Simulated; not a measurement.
## Al: single-point calculation

- system: Al (4 atoms in the cell)
- method: DFT, LDA, plane waves, PAW, no spin polarisation

The structure derives from a Materials Project entry. Some settings of this run were made unusual or wrong on purpose.

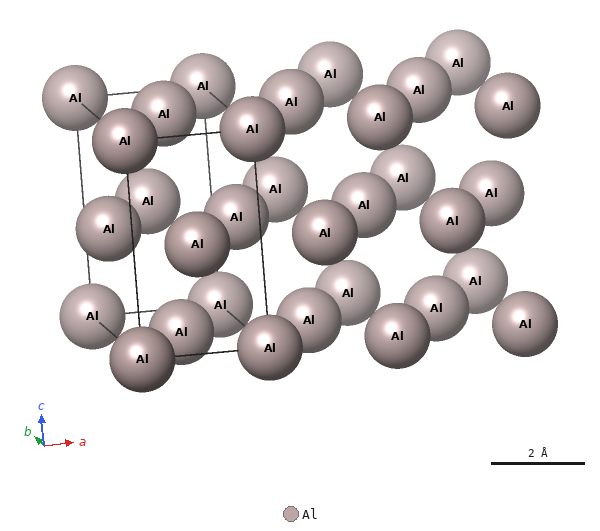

**Figure 1.** The structure as given in the input (spheres-only view of the reduced cell, repeated 3 × 1 × 1, seen slightly off an axis).

## The input
```yaml
crystal:
  lattice:
    - [5.4590455692, 1.75551e-05, -0.018220301]
    - [-2.7295075814, 4.7276809209, 0.018220301]
    - [-1.3727307329, 0.7925464582, 2.3920491242]
  atoms:
    - { symbol: Al, position: [0.0, 0.5, 0.0] }
    - { symbol: Al, position: [0.5, 0.5, 0.0] }
    - { symbol: Al, position: [0.0, 0.0, 0.0] }
    - { symbol: Al, position: [0.5, 0.0, 0.0] }
basis:
  ecutwfc: 420
kpoints:
  mp_grid: { grid: [9, 9, 14] }
hamiltonian:
  xc: lda
scf:
  occupations: { method: gaussian, width: 0.1 }
  convergence: { dr2_threshold: 1.0e-14 }
  max_iter: 75
output:
  forces: true
  eigenvalues: true
  stress: true
```

Hardware: 8 threads of Intel Xeon @ 2.70GHz, 189 GiB of memory available, shared host.

Command:
```bash
dft run input.yaml --threads 8 --pin off --max-ram 20480MiB --backend cpu --events-out ev --progress --plain --runs-dir out
```

## Output
```
Engine: dft, x86_64-unknown-linux-gnu
Pseudopotentials: kind: paw
Pseudopotential: Al, paw, valence charge 3, recommended cutoff 420 eV (normal), Al.paw
Functional definition: SPW92
  exchange = slater_x
  correlation = pw_c
Crystal: 4 atoms, lattice volume = 61.578 Å³
Basis set: ecut = 420 eV, 1181 PW (Γ)
Bands: 10, of which v1, the nominal top of the filled ones, is band 6 counted from 1 (5 counted from 0)
Symmetry: 16 space group operations
Space group: C2/m (ITA 12), of the structure as read, at distance tolerance 3.9e-5 Å
k-points: 320 of 1134
Non-local potential: Al, projectors of the file, l = 0: 2, l = 1: 2, l = 2: 1
PAW form: soft (Blöchl's): semilocal exchange-correlation on the pseudo side does not see the compensation charge
PAW frozen core: Al, regenerated for the run's functional, and the local potential with it (the file was generated under x = pbe(κ = 0.804, μ = 0.2195149727645171), c = pbe(β = 0.06672455060314922))
PAW one-centre angular grid: Al, 110 points (default); XC on 64 Gauss nodes
Initial density: superposition of atomic densities (neutral atoms: chi_scale 0, normalization atom), corrected by the library's trained network
Initial wavefunctions: pseudopotential atomic-orbital guess
Functional: x = slater, c = lda
SCF iter   1: F=—  HF=-2051.449221 eV  |F-HF|=—  |Δ(HF+E_count)|=         —  Δρ=3.61e-3  dr2=7.96e-3  ethr=1.77e-3  ⟨swp⟩=6.3  Hψ=25331  notcnv=0
preconditioner: auto → none  [metal: Δε(μ)=0.004 eV  Ē_g=7.259 eV  σ=0.100 eV  W_gap=0.02  n_scr=6 (ndim 8)  ℏωp=16.4 eV  f_vac=0.000  D(μ)=1.51/eV (n_scr^D=6)  sad-step TF]
SCF iter   2: F=—  HF=-2051.447100 eV  |F-HF|=—  |Δ(HF+E_count)|=   2.12e-3  Δρ=2.21e-3  dr2=3.09e-3  ethr=6.63e-5  ⟨swp⟩=1.0  Hψ=5760  notcnv=0
SCF iter   3: F=—  HF=-2051.445767 eV  |F-HF|=—  |Δ(HF+E_count)|=   1.33e-3  Δρ=1.47e-4  dr2=1.42e-5  ethr=2.57e-5  ⟨swp⟩=2.0  Hψ=4985  notcnv=0
SCF iter   4: F=—  HF=-2051.445759 eV  |F-HF|=—  |Δ(HF+E_count)|=   7.80e-6  Δρ=1.50e-5  dr2=1.02e-7  ethr=1.18e-7  ⟨swp⟩=1.5  Hψ=3935  notcnv=0
SCF iter   5: F=—  HF=-2051.445760 eV  |F-HF|=—  |Δ(HF+E_count)|=   7.88e-7  Δρ=2.65e-6  dr2=4.34e-9  ethr=8.51e-10  ⟨swp⟩=2.4  Hψ=5061  notcnv=0
SCF iter   6: F=—  HF=-2051.445760 eV  |F-HF|=—  |Δ(HF+E_count)|=   1.05e-9  Δρ=3.90e-7  dr2=9.44e-11  ethr=3.61e-11  ⟨swp⟩=1.0  Hψ=3124  notcnv=0
SCF iter   7: F=—  HF=-2051.445760 eV  |F-HF|=—  |Δ(HF+E_count)|=  1.77e-11  Δρ=1.11e-8  dr2=6.66e-14  ethr=7.87e-13 (applied; sched 1.00e-12)  ⟨swp⟩=1.6  Hψ=3839  notcnv=0
SCF iter   8: F=-2051.445760 eV  HF=-2051.445760 eV  |F-HF|=9.09e-13  |Δ(HF+E_count)|=    0.00e0  Δρ=4.88e-10  dr2=1.06e-16  ethr=1.00e-12  ⟨swp⟩=4.5  Hψ=10740  notcnv=0
SCF 1 converged in 8 iterations: F = -2051.445760 eV  dr2 = 1.06e-16
  greatest PAW one-centre occupation: 0.458 electrons in one spin orbital (limit 2), on the Al atom at site 3 (counted from 0), in its partial waves of l = 0
```

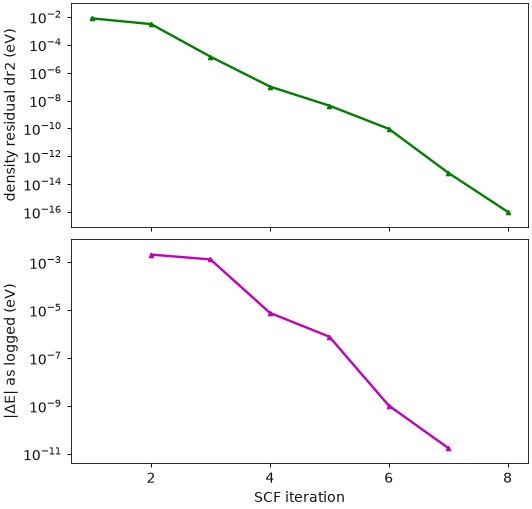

**Figure 2.** Convergence of the self-consistent field: density residual dr2 and size of the energy change against the SCF iteration. The residual falls at every step.

```
SCF converged after 8 iterations
Free energy (F): -2051.445760 eV
Harris-Foulkes:  -2051.445760 eV  (|F-HF|=9.09e-13)
Internal energy: -2051.438172 eV  (E = F + TS)
E sigma→0 (E₀):  -2051.441966 eV
Entropy (-TS):   -0.007588 eV (-1.897 meV/atom)
Fermi energy:    8.473570 eV
--- Per-component energies (eV) ---
  E_band       = 46.398543
  E_kinetic    = 95.851884
  E_local      = 41.018705  (includes V_loc(G=0)·N_el)
  E_nonlocal   = 44.468476
  E_hartree    = 0.522753
  E_xc         = -159.253180
  E_vxc        = -119.586907  (∫ρ·V_xc dr)
  E_paw        = -1773.543049  (= ΣΔE_a)
  E_vpaw       = -16.399106  (= ΣTr[D̂ρ^β])
  E_aug_tail   = -0.000016  (compensation charges beyond the density's cutoff)
  E_ewald      = -300.726612
  E_core_change = 0.222866  (= ΣΔE_core)
  E_smearing   = -0.007588  (= −TS)
  E_closure    = 0.000000  (closes the sum)
  Σ components = -2051.445760   (vs F -2051.445760, Δ=0.00e0)
--- Forces (eV/Å), atoms counted from 1 ---
  atom   1  Al    -0.00000000     0.00000000     0.00000000
  atom   2  Al    -0.00000000    -0.00000000     0.00000000
  atom   3  Al    -0.00000000     0.00000000    -0.00000000
  atom   4  Al     0.00000000     0.00000000     0.00000000
  max |Σ_I F_I| component: 5.92e-31 eV/Å
--- Stress (GPa, compression-positive) ---
        4.521488      -0.451721      -0.005529
       -0.451721       3.999885       0.003192
       -0.005529       0.003192       0.007674
  P = ⅓ Tr σ = 2.8430 GPa (28.430 kbar)
--- Band table (eV; the first three rows and the last of 320) ---
  k-point 0: bands = ["-3.1114", "3.7933", "3.7933", "4.2976", "4.2976", "5.4739", "6.9276", "13.4238", "13.5819", "15.2175"]
  k-point 1: bands = ["-2.9793", "3.5222", "3.5222", "4.8166", "4.8166", "4.9312", "7.7118", "11.6318", "15.2341", "15.3270"]
  k-point 2: bands = ["-2.5837", "3.3249", "3.3249", "4.2092", "5.7551", "5.7551", "9.1567", "9.8501", "14.7462", "14.8331"]
  k-point 319: bands = ["-1.6556", "0.6074", "1.9669", "1.9669", "8.7345", "8.7345", "12.1812", "13.3312", "13.3312", "14.2821"]
```

## Outcome

- outcome: converged
- space group (tolerance 0.01 Å): C2/m (12)
- electrons treated: 12
- free energy: −2051.4458 eV
- Fermi energy: 8.474 eV
- gap on the k-point mesh: none (metallic)
- pressure: 2.84 GPa
- largest force (length of the vector): under 0.001 eV/Å
- wall time: 2.2 s (CPU time 13 s)
- peak memory: 0.52 GiB

A setting was made wrong on purpose: an extremely tight threshold (`scf.convergence.dr2_threshold`). The threshold was met all the same, at the cost of more iterations.
